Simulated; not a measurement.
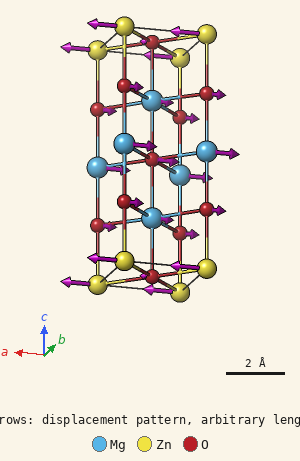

One vibrational mode of a crystal of Mg$_{3}$ZnO$_{4}$ at the zone centre. Displacements are drawn as purple arrows; their common scale and sign are arbitrary. A ball-and-stick model of the cell of the calculation, seen from a free direction.

Computed with an electronic-structure code, DFT PBE, scalar-relativistic, plane waves, PAW.

Input file:
```yaml
crystal:
  lattice:
    - [3.0238818423, 0.0, 0.0]
    - [0.0, 3.0238818423, 0.0]
    - [0.0, 0.0, 8.5446663117]
  atoms:
    - { symbol: Mg, position: [0.5, 0.5, 0.7504799516] }
    - { symbol: Mg, position: [0.0, 0.0, 0.5] }
    - { symbol: Mg, position: [0.5, 0.5, 0.2495200484] }
    - { symbol: Zn, position: [0.0, 0.0, 0.0] }
    - { symbol: O, position: [0.0, 0.0, 0.2528243914] }
    - { symbol: O, position: [0.5, 0.5, 0.0] }
    - { symbol: O, position: [0.0, 0.0, 0.7471756086] }
    - { symbol: O, position: [0.5, 0.5, 0.5] }
basis:
  ecutwfc: 420
kpoints:
  mp_grid: { grid: [10, 10, 4] }
hamiltonian:
  xc: pbe
scf:
  occupations: { method: gaussian, width: 0.05 }
output:
  eigenvalues: true
phonons:
  method: fd
  supercell: [1, 1, 1]
  amplitude: 0.02
  eigenvectors: true
  dielectric: false
```

Launched with:
```bash
dft run input.yaml --threads 2 --pin off --max-ram 5120MiB --backend cpu --events-out ev --progress --plain --runs-dir out
```

Frequencies are those without the non-analytic (LO–TO) term.

Q: What mode is this, and where does it lie in the spectrum?

A: This is the E_u mode (doubly degenerate; one member of the set is drawn) at 140 cm⁻¹, the lowest optical level, infrared-active by symmetry. The Zn and O (1c) sublattices move against the Mg (1b) and O (1d) and O (2g) and Mg (2h) sublattices, along a; the kinetic energy is shared as Zn 60 %, Mg 25 %, O 15 %.

The PBE phonon run behind this needed 80 s on 2 threads of Intel Xeon Platinum 8488C (Sapphire Rapids), with a peak memory of 0.66 GiB. The host was shared, and the program was a development build.
